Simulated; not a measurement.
## Mending a geometry relaxation on Al2Ru

System: Al2Ru (P1, 3 atoms in the cell).
Method of run 1: DFT PBEsol, scalar-relativistic, plane waves, PAW, no spin polarisation.

The structure derives from a Materials Project entry. The run did not end well. Text and figures count atoms from 1; the logs count them from 0 in places.

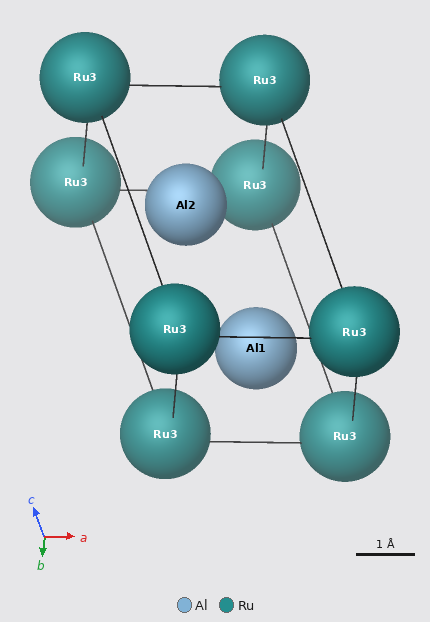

Fig. 1: The input geometry (spheres-only view of the cell of the calculation, set on other vectors, seen at an oblique angle; atoms are numbered from 1 in the order of the input). An atom can appear more than once, as a periodic image.

Input file, run 1:
```yaml
crystal:
  lattice:
    - [-1.56042162, 1.56042162, 4.22180559]
    - [1.56042162, -1.56042162, 4.22180559]
    - [1.56042162, 1.56042162, -4.22180559]
  atoms:
    - { symbol: Al, position: [0.6642385212, 0.6812040265, 0.1034085016] }
    - { symbol: Al, position: [0.2802211979, 0.301525907, -0.0708641331] }
    - { symbol: Ru, position: [0.0518818074, 0.0412889164, 0.047278825] }
basis:
  ecutwfc: 420
kpoints:
  mp_grid: { grid: [10, 10, 10] }
hamiltonian:
  xc: pbesol
scf:
  occupations: { method: gaussian, width: 0.1 }
output:
  forces: true
  stress: true
  eigenvalues: true
relax:
  adjacent_minimum: "off"
  f_tol: 0.005
  max_steps: 1
  cell: { stress_tol: 0.05 }
```

Command:
```bash
dft run input.yaml --threads 1 --pin off --max-ram 2560MiB --backend cpu --events-out ev --progress --plain --runs-dir out
```

Hardware: 1 thread of Arm Neoverse V1, 24 GiB of memory available, shared host.

Output, shortened to warnings, some set-up lines, iterations and results (run 1):
```
Error: variable-cell relaxation did not converge after 1 steps: max|allowed force component| = 3.34e0 eV/Å (threshold 5.0e-3), largest principal stress residual = 2.02e1 GPa on the free part of the cell (threshold 5.0e-2). Raise `relax.max_steps` over both its present limit and 1, loosen the thresholds, or start from a cell closer to the target (`relax.cell.p_target` or …
Basis set: ecut = 420 eV, 795 PW (Γ), FFT grids on a1+a3, a2+a3, a3, exchange–correlation on 48×48×64 points (8 copies of the dense FFT grid, shifted against one another)
Symmetry: 1 space group operations
k-points: 504 of 1000 (time reversal used)
Initial density: superposition of atomic densities (neutral atoms: chi_scale 0, normalization atom), corrected by the library's trained network
[...]
SCF iter   1: F=—  HF=-6866.364697 eV  |F-HF|=—  |Δ(HF+E_count)|=         —  Δρ=1.06e-2  dr2=6.40e-2  ethr=1.77e-3  ⟨swp⟩=5.2  Hψ=41856  notcnv=0
SCF iter   2: F=—  HF=-6866.355488 eV  |F-HF|=—  |Δ(HF+E_count)|=   9.21e-3  Δρ=4.56e-3  dr2=1.37e-2  ethr=2.91e-4  ⟨swp⟩=1.0  Hψ=11592  notcnv=0
SCF iter   3: F=—  HF=-6866.353226 eV  |F-HF|=—  |Δ(HF+E_count)|=   2.26e-3  Δρ=8.38e-4  dr2=3.32e-4  ethr=6.21e-5  ⟨swp⟩=1.9  Hψ=10046  notcnv=0
SCF iter   4: F=—  HF=-6866.353140 eV  |F-HF|=—  |Δ(HF+E_count)|=   8.59e-5  Δρ=1.44e-4  dr2=1.15e-5  ethr=1.51e-6  ⟨swp⟩=2.5  Hψ=12918  notcnv=0
SCF iter   5: F=—  HF=-6866.353156 eV  |F-HF|=—  |Δ(HF+E_count)|=   1.54e-5  Δρ=2.63e-5  dr2=2.31e-7  ethr=5.24e-8  ⟨swp⟩=2.3  Hψ=11569  notcnv=0
SCF iter   6: F=—  HF=-6866.353155 eV  |F-HF|=—  |Δ(HF+E_count)|=   1.53e-7  Δρ=8.83e-6  dr2=3.38e-8  ethr=1.05e-9  ⟨swp⟩=2.5  Hψ=12455  notcnv=0
SCF iter   7: F=—  HF=-6866.353155 eV  |F-HF|=—  |Δ(HF+E_count)|=   4.38e-9  Δρ=1.10e-6  dr2=4.01e-10  ethr=1.54e-10  ⟨swp⟩=2.2  Hψ=11364  notcnv=0
SCF iter   8: F=-6866.353155 eV  HF=-6866.353155 eV  |F-HF|=1.46e-11  |Δ(HF+E_count)|=  9.55e-11  Δρ=2.58e-7  dr2=2.77e-11  ethr=1.00e-12  ⟨swp⟩=6.0  Hψ=34740  notcnv=0
SCF 1 converged in 8 iterations: F = -6866.353155 eV  dr2 = 2.77e-11
relax step   1: F+E_penalty+E_count = -6866.35315545 eV  Δ(F+E_penalty+E_count) = +0.000e0 eV  max|allowed force component| = 3.340e0 eV/Å  Δτ_max = 0.0000 Å  P = +16.112 GPa …
Step failed. What follows is not a result of the run: it is the report of the last solve that finished, which converged after 8 SCF iterations.
Free energy (F): -6866.353155 eV
Harris-Foulkes:  -6866.353155 eV  (|F-HF|=1.46e-11)
Internal energy: -6866.348006 eV  (E = F + TS)
E sigma→0 (E₀):  -6866.350581 eV
Entropy (-TS):   -0.005149 eV (-1.716 meV/atom)
Fermi energy:    14.050733 eV
--- Per-component energies (eV) ---
  E_band       = -148.115763
  E_kinetic    = 571.884369
  E_local      = -2204.859603  (includes V_loc(G=0)·N_el)
  E_nonlocal   = 368.473117
  E_hartree    = 825.439618
  E_xc         = -272.420886
  E_vxc        = -302.313653  (∫ρ·V_xc dr)
  E_paw        = -4310.984691  (= ΣΔE_a)
  E_vpaw       = -232.179253  (= ΣTr[D̂ρ^β])
  E_aug_tail   = -0.000198  (compensation charges beyond the density's cutoff)
  E_ewald      = -1844.171306
  E_core_change = 0.291574  (= ΣΔE_core)
  E_smearing   = -0.005149  (= −TS)
  E_closure    = 0.000000  (closes the sum)
  Σ components = -6866.353155   (vs F -6866.353155, Δ=0.00e0)
--- Forces (eV/Å), atoms counted from 1 ---
  atom   1  Al    -2.26843741    -1.16012103     3.34033808
  atom   2  Al     0.71622712     0.81083791    -0.00060692
  atom   3  Ru     1.55221052     0.34928370    -3.33973049
  max |Σ_I F_I| component: 6.61e-7 eV/Å
--- Stress (GPa, compression-positive) ---
       13.693093       4.002814      -2.258063
        4.002814      15.251729       1.167706
       -2.258063       1.167706      19.390320
  P = ⅓ Tr σ = 16.1117 GPa (161.117 kbar)
End of that report.
Error: variable-cell relaxation did not converge after 1 steps: max|allowed force component| = 3.34e0 eV/Å (threshold 5.0e-3), largest principal stress residual = 2.02e1 GPa on the free part of the cell (threshold 5.0e-2). Raise `relax.max_steps` over both its present limit and 1, loosen the …
```

**What should be changed in this input?**

The run did not converge: “variable-cell relaxation did not converge after 1 steps: max|allowed force component| = 3.34e0 eV/Å (threshold 5.0e-3), largest principal stress residual = 2.02e1 GPa on the free part of the cell (threshold 5.0e-2). Raise `relax.max_steps` over both its present limit and 1, loosen the thresholds, or start from a cell closer to the target (`relax.cell.p_target` or `relax.cell.sigma_target`) …” Its last values aren't those of a finished run.

A run of the same system that converges differs from this input as follows (lines with − go, lines with + come):
```diff
-  max_steps: 1
+  max_steps: 100
```

Output, shortened to warnings, some set-up lines, iterations and results (run 2):
```
Basis set: ecut = 420 eV, 795 PW (Γ), FFT grids on a1+a3, a2+a3, a3, exchange–correlation on 48×48×64 points (8 copies of the dense FFT grid, shifted against one another)
Symmetry: 1 space group operations
k-points: 504 of 1000 (time reversal used)
Initial density: superposition of atomic densities (neutral atoms: chi_scale 0, normalization atom), corrected by the library's trained network
[...]
SCF iter   1: F=—  HF=-6866.364697 eV  |F-HF|=—  |Δ(HF+E_count)|=         —  Δρ=1.06e-2  dr2=6.40e-2  ethr=1.77e-3  ⟨swp⟩=5.2  Hψ=41856  notcnv=0
SCF iter   2: F=—  HF=-6866.355488 eV  |F-HF|=—  |Δ(HF+E_count)|=   9.21e-3  Δρ=4.56e-3  dr2=1.37e-2  ethr=2.91e-4  ⟨swp⟩=1.0  Hψ=11592  notcnv=0
SCF iter   3: F=—  HF=-6866.353226 eV  |F-HF|=—  |Δ(HF+E_count)|=   2.26e-3  Δρ=8.38e-4  dr2=3.32e-4  ethr=6.21e-5  ⟨swp⟩=1.9  Hψ=10046  notcnv=0
SCF iter   4: F=—  HF=-6866.353140 eV  |F-HF|=—  |Δ(HF+E_count)|=   8.59e-5  Δρ=1.44e-4  dr2=1.15e-5  ethr=1.51e-6  ⟨swp⟩=2.5  Hψ=12918  notcnv=0
SCF iter   5: F=—  HF=-6866.353156 eV  |F-HF|=—  |Δ(HF+E_count)|=   1.54e-5  Δρ=2.63e-5  dr2=2.31e-7  ethr=5.24e-8  ⟨swp⟩=2.3  Hψ=11559  notcnv=0
[... 48 lines ...]
SCF iter   6: F=-6867.572993 eV  HF=-6867.572993 eV  |F-HF|=9.09e-13  |Δ(HF+E_count)|=  9.09e-13  Δρ=1.67e-8  dr2=1.31e-13  ethr=1.00e-12  ⟨swp⟩=1.0  Hψ=7560  notcnv=0
SCF iter   7: F=-6867.572993 eV  HF=-6867.572993 eV  |F-HF|=1.82e-12  |Δ(HF+E_count)|=  9.09e-13  Δρ=4.09e-9  dr2=9.50e-15  ethr=1.00e-12  ⟨swp⟩=1.0  Hψ=7560  notcnv=0
SCF iter   8: F=-6867.572993 eV  HF=-6867.572993 eV  |F-HF|=0.00e0  |Δ(HF+E_count)|=  1.82e-12  Δρ=1.08e-9  dr2=2.85e-16  ethr=1.00e-12  ⟨swp⟩=2.1  Hψ=22681  notcnv=0
SCF 7 converged in 8 iterations: F = -6867.572993 eV  dr2 = 2.85e-16
relax step   7: F+E_penalty+E_count = -6867.57299272 eV  Δ(F+E_penalty+E_count) = +3.335e-5 eV  max|allowed force component| = 4.950e-3 eV/Å  Δτ_max = 0.0000 Å  P = +0.011 …
basis re-selected at this cell: Δ(F+E_penalty+E_count) = +3.335e-5 eV, ΔP = -0.006 GPa vs the last step (what re-selecting the basis moved, of the pressure what is left beyond the Pulay correction that the steps carried, after the strain that the cell walked since its last selection, with what the …
SCF converged after 8 iterations
Free energy (F): -6867.572993 eV
Harris-Foulkes:  -6867.572993 eV  (|F-HF|=0.00e0)
Internal energy: -6867.571935 eV  (E = F + TS)
E sigma→0 (E₀):  -6867.572464 eV
Entropy (-TS):   -0.001058 eV (-0.353 meV/atom)
Fermi energy:    14.062565 eV
--- Per-component energies (eV) ---
  E_band       = -145.181681
  E_kinetic    = 566.773350
  E_local      = -2142.142925  (includes V_loc(G=0)·N_el)
  E_nonlocal   = 366.032768
  E_hartree    = 797.833293
  E_xc         = -271.170371
  E_vxc        = -300.743612  (∫ρ·V_xc dr)
  E_paw        = -4309.873844  (= ΣΔE_a)
  E_vpaw       = -230.767654  (= ΣTr[D̂ρ^β])
  E_aug_tail   = -0.000194  (compensation charges beyond the density's cutoff)
  E_ewald      = -1875.315587
  E_core_change = 0.291574  (= ΣΔE_core)
  E_smearing   = -0.001058  (= −TS)
  E_closure    = 0.000000  (closes the sum)
  Σ components = -6867.572993   (vs F -6867.572993, Δ=0.00e0)
--- Forces (eV/Å), atoms counted from 1 ---
  atom   1  Al    -0.00032557     0.00004596     0.00495008
  atom   2  Al    -0.00001341     0.00000919    -0.00411887
  atom   3  Ru     0.00033899    -0.00005515    -0.00083130
  max |Σ_I F_I| component: 8.84e-8 eV/Å
--- Stress (GPa, compression-positive) ---
        0.011574       0.000019      -0.001723
        0.000019       0.011833      -0.001054
       -0.001723      -0.001054       0.008635
  P = ⅓ Tr σ = 0.0107 GPa (0.107 kbar)
--- Relaxed structure (6 steps of the walk, 6 accepted, 1 SCFs on fresh bases) ---
  F+E_penalty+E_count = -6867.57299272 eV   max|allowed force component| = 4.950e-3 eV/Å   (the final SCF, on the basis selected at the relaxed cell)
  cell:  # Å, volume = 41.0290 Å³
    - [-1.560665359026251, 1.560697046466696, 4.211141774247323]
    - [1.5607075459907194, -1.5606717203017206, 4.2111480061676465]
    - [1.5606651509004708, 1.5606715121759405, -4.211132413443151]
  atoms:
    - { symbol: Al, position: [0.657855808191403, 0.6670915020010392, 0.02661532817386192] }
[...]
```

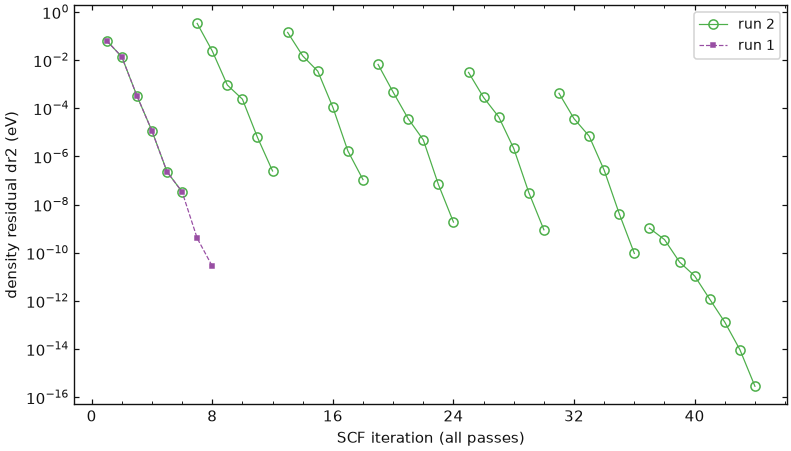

Fig. 2: Convergence of the two runs: density residual dr2 against the SCF iteration. A break in a curve parts two SCF passes. Run 2 takes 44 iterations in all, and run 1 stops after 8.

The two runs side by side:

| quantity | run 1 | run 2 |
| --- | --- | --- |
| outcome | not converged | converged |
| free energy per atom (eV) | – | −2289.1910 |
| gap on the mesh (eV) | – | 0.00 |
| pressure (GPa) | – | 0.01 |
| volume per atom (Å³) | – | 13.68 |
| largest force (eV/Å) | – | 0.005 |
| SCF iterations | – | 44 |
| irreducible k-points | – | 504 |
| wall time (shared host) | 34 s | 4.1 min |
